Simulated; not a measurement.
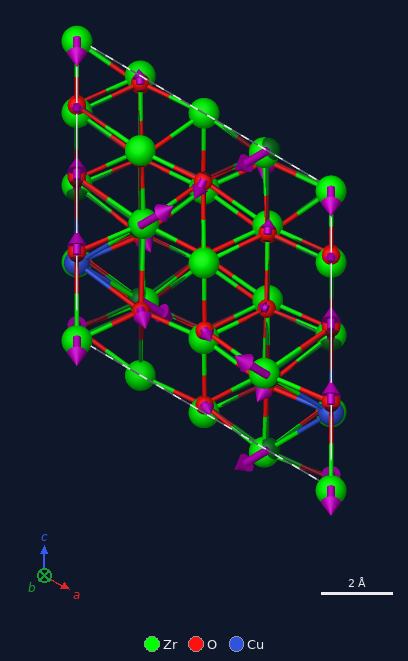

A relaxation of a defect cell of composition Zr16CuO32. The starting structure is drawn faded, the final one solid; purple arrows show the displacements, 10 times their true length.

Style: ball-and-stick. Shown: the cell of the calculation, along the b axis.

Case: Cu interstitial, charge +0, atoms relaxed at the host's cell.

Level of theory: DFT PBE, scalar-relativistic, plane waves, PAW. (plane-wave cutoff 420 eV; k-point mesh 2 × 2 × 2; occupations gaussian; smearing width 0.01 eV; mesh shifted by (0.5, 0.5, 0.5); collinear spin; atoms relaxed in a fixed cell; force threshold 0.025 eV/Å; at most 45 steps)

Q: Atoms of which element are displaced furthest, and by how much?

A: Zirconium: up to 0.13 Å, against 0.07 Å for oxygen.

Q: What did the optimiser do to the structure, and how much energy did it gain?

A: The largest moves, 0.13 Å, are those of Zr atoms. Largest moves by element: Zr 0.13 Å, O 0.07 Å. Cu stays in place. The cell stays as it was. Near-neighbour distances that change, for instance: O–Zr 2.431 → 2.566 Å, Cu–Zr 2.560 → 2.694 Å, O–Zr 2.431 → 2.322 Å, Cu–Zr 2.641 → 2.741 Å. Bond angles that change, for instance: Zr–O–Zr 121.3° → 126.7°, Zr–O–Cu 76.1° → 79.7°, Zr–O–Zr 121.3° → 117.7°. The energy falls by 0.764 eV per cell of the calculation in 5 accepted moves (6 points after the start). Largest force component: 1.6 eV/Å at the start, 0.025 eV/Å at the end. The line search rejected the trial step at point 5 of the run, counted from 0. The program noted that the starting moments weren't kept. The run took 97 s on 4 threads of AMD EPYC 9R45 96-Core Processor (Zen 5), on a shared host, peak memory 3.1 GiB.
